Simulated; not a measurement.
**BaMoO3 (Pm-3m): equation of state with a fit in Python**

Where is the equilibrium volume of BaMoO3 (Pm-3m), and how stiff is it? The task is an equation of state with a fit, for BaMoO3 (Pm-3m).

All numbers are computed with the Python package of the program. Level of theory: DFT PBE, plane waves, norm-conserving potentials.

## Step 1: The system

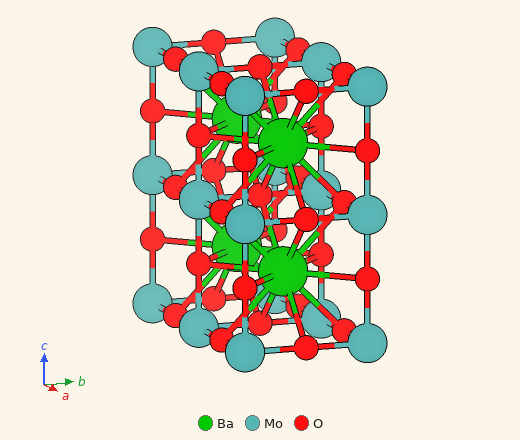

The structure that the script starts from, seen slightly off an axis (barium green, molybdenum teal, oxygen red). 2×1×2 cells are drawn. Atoms on cell faces are repeated.

The script holds or builds the structure itself.

## Step 2: The script

bamoo3.py

```python
"""Equation of state of BaMoO3."""

import dft as az
from ase.eos import EquationOfState
from ase.units import GPa
import numpy as np

vectors0 = np.array([
    [4.0484, 0.0, 0.0],
    [0.0, 4.0484, 0.0],
    [0.0, 0.0, 4.0484],
])
sites = [
    ("Ba", [0.5, 0.5, 0.5]),
    ("Mo", [0.0, 0.0, 0.0]),
    ("O", [0.0, 0.5, 0.0]),
    ("O", [0.0, 0.0, 0.5]),
    ("O", [0.5, 0.0, 0.0]),
]


def make_crystal(cell):
    crystal = az.Crystal(lattice=az.Lattice.of(cell))
    for symbol, position in sites:
        crystal = crystal.atom(symbol, position)
    return crystal


def main() -> None:
    # uniform scaling of the cell
    volumes, energies = [], []
    for scale in np.linspace(0.94, 1.06, 7):
        cell = vectors0 * scale ** (1 / 3)
        setup = make_crystal(cell).calculation()
        setup = setup.occupations("fermi_dirac", width=0.05)
        setup = setup.pseudopotentials("nc")
        setup = setup.scf(tolerance=1e-05)
        setup = setup.initial_density(normalization="cell")
        setup = setup.functional("pbe")
        setup = setup.kpoints(6, 6, 6)
        r = setup.run(threads=1, pin="off").report
        volumes.append(abs(np.linalg.det(cell)) / len(sites))
        energies.append(r["free_energy_ev"] / len(sites))
        print(f"V = {volumes[-1]:8.4f} A^3/atom  F = {energies[-1]:.5f} eV/atom")

    eos = EquationOfState(volumes, energies, eos="birchmurnaghan")
    v0, e0, bulk = eos.fit()
    print(f"V0 = {v0:.4f} A^3/atom, E0 = {e0:.5f} eV/atom, B = {bulk / GPa:.1f} GPa")
    eos.plot("eos.png")


if __name__ == "__main__":
    main()
```

## Step 3: The input behind the calls

The engine receives this input (first run):

```yaml
crystal:
  lattice:
    - [3.9657564025240792, 0.0, 0.0]
    - [0.0, 3.9657564025240792, 0.0]
    - [0.0, 0.0, 3.9657564025240792]
  atoms:
    - { symbol: Ba, position: [0.5, 0.5, 0.5] }
    - { symbol: Mo, position: [0.0, 0.0, 0.0] }
    - { symbol: O, position: [0.0, 0.5, 0.0] }
    - { symbol: O, position: [0.0, 0.0, 0.5] }
    - { symbol: O, position: [0.5, 0.0, 0.0] }
kpoints:
  mp_grid:
    grid: [6, 6, 6]
hamiltonian:
  xc: pbe
  pseudopotentials:
    kind: nc
scf:
  convergence:
    dr2_threshold: 1.0e-05
  occupations:
    method: fermi_dirac
    width: 0.05
  initial_density:
    normalization: cell
```

## Step 4: Launch

The run is started by

```
$ python bamoo3.py
```

Log:

```text
DeckWarning: basis.ecutwfc = 1240 eV, auto-derived from the records' recommended cutoffs: set by O (normal level)
V =  12.4741 A^3/atom  F = -814.08294 eV/atom
V =  12.7395 A^3/atom  F = -814.10322 eV/atom
V =  13.0049 A^3/atom  F = -814.11589 eV/atom
V =  13.2703 A^3/atom  F = -814.12173 eV/atom
V =  13.5357 A^3/atom  F = -814.12148 eV/atom
V =  13.8011 A^3/atom  F = -814.11577 eV/atom
V =  14.0665 A^3/atom  F = -814.10517 eV/atom
V0 = 13.3901 A^3/atom, E0 = -814.12233 eV/atom, B = 176.5 GPa
```

(Warnings from the package without file and line.)

Wall time 28 s (1 thread, shared host).

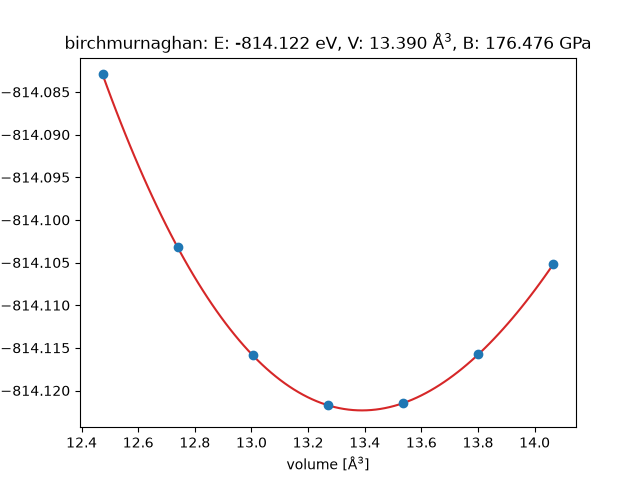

eos.png, as the script drew it.

## Step 5: Inputs of later runs

The engine's inputs for some of the other runs:

Run 3, against run 1:

```diff
@@ -3,3 +3,3 @@
-    - [3.9657564025240792, 0.0, 0.0]
-    - [0.0, 3.9657564025240792, 0.0]
-    - [0.0, 0.0, 3.9657564025240792]
+    - [4.021228711514631, 0.0, 0.0]
+    - [0.0, 4.021228711514631, 0.0]
+    - [0.0, 0.0, 4.021228711514631]
```

Run 4, against run 1:

```diff
@@ -3,3 +3,3 @@
-    - [3.9657564025240792, 0.0, 0.0]
-    - [0.0, 3.9657564025240792, 0.0]
-    - [0.0, 0.0, 3.9657564025240792]
+    - [4.0484, 0.0, 0.0]
+    - [0.0, 4.0484, 0.0]
+    - [0.0, 0.0, 4.0484]
```

Run 5, against run 1:

```diff
@@ -3,3 +3,3 @@
-    - [3.9657564025240792, 0.0, 0.0]
-    - [0.0, 3.9657564025240792, 0.0]
-    - [0.0, 0.0, 3.9657564025240792]
+    - [4.0752113773831615, 0.0, 0.0]
+    - [0.0, 4.0752113773831615, 0.0]
+    - [0.0, 0.0, 4.0752113773831615]
```

Lines on the test bed's own set-up are left out of the output.

## Step 6: What each run gave

One row for each of the 7 runs:

```csv
run,volume (Å³/atom),energy from run 4 (meV/atom),SCF cycles,CPU time (s)
1,12.474,38.79,7,3.5
2,12.739,18.51,7,3.6
3,13.005,5.85,7,3.8
4,13.270,0.00,7,3.9
5,13.536,0.26,7,3.9
6,13.801,5.97,7,3.9
7,14.067,16.56,8,4.2
```

Energies are free energies F = E - TS of the smeared occupations. 

## Step 7: Summary of results

```
                      quantity           value
                 runs compared               7
               range of energy  38.79 meV/atom
lowest point, volume (Å³/atom)          13.270
      equilibrium volume (fit)   13.39 Å³/atom
            bulk modulus (fit)         176 GPa
```

In words: A third-order Birch-Murnaghan fit through the 7 points has its minimum at 13.39 Å³ an atom, 0.9 % above the typed cell, with a bulk modulus of 176 GPa and dB/dP = 4.6. From that minimum the energy rises by 39.4 meV an atom on the compressed side and 17.2 meV on the expanded side. What to keep in mind:
- The run is spin-unpolarised.
- The mesh is modest for a metal, so energies can be off by several to tens of meV an atom and pressures by half a GPa or more; differences at equal mesh fare better.
- The structure comes from a database of computed cells and needn't be a stable or known phase.
